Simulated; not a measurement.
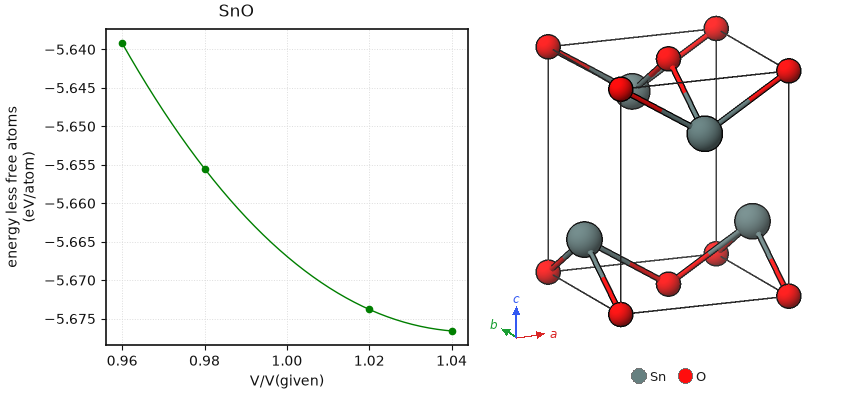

The picture above shows the energy less free atoms against V/V(given) for SnO, space group P4/nmm (No. 129). The conventional cell is drawn beside the plot.

Structure:
```
CELL_PARAMETERS angstrom
3.80200 0.00000 0.00000
0.00000 3.80200 0.00000
0.00000 0.00000 4.83600
ATOMIC_POSITIONS crystal
Sn 0.00000 0.50000 0.23850
Sn 0.50000 0.00000 0.76150
O 0.00000 0.00000 0.00000
O 0.50000 0.50000 0.00000
```

Method: periodic Kohn-Sham DFT of a crystal at fixed atoms, scaled to the stated factor times the given cell; pressure positive in compression, energy less spherical unpolarised free atoms. Level: PBE.

method all-electron LAPW; relativity scalar; k mesh 8×8×6; occupations Fermi–Dirac; smearing width 0.01 eV; basis error target 1 (meV/atom); nucleus Gaussian.

V(given) is 17.48 Å³/atom.

From this curve and the settings, what does the calculation give for the pressure at the same points?

The pressure falls from 8.705 GPa at V/V(given) 0.96 to 0.445 GPa at 1.04.

```
V/V(given)  pressure (GPa)
      0.96           8.705
      0.98           6.280
      1.02           2.218
      1.04           0.445
```

Caveats: small gap, it may come from the mesh; the volumes run don't bracket the minimum of the energy, so any equilibrium value is extrapolated; shape and atomic fractions are frozen while scaling, which makes layered, chain and framework solids too stiff.

Timing: 4 timed runs behind this (inputs of 4 atoms) took 52 to 76 s of wall time each, on one thread of Intel Xeon at 2.7 GHz. Launch command: `dft run input.yaml --threads 1 --pin off --max-ram 4096MiB --backend cpu --events-out ev --progress --plain --runs-dir out`. The hosts were shared, and the program was a development build.
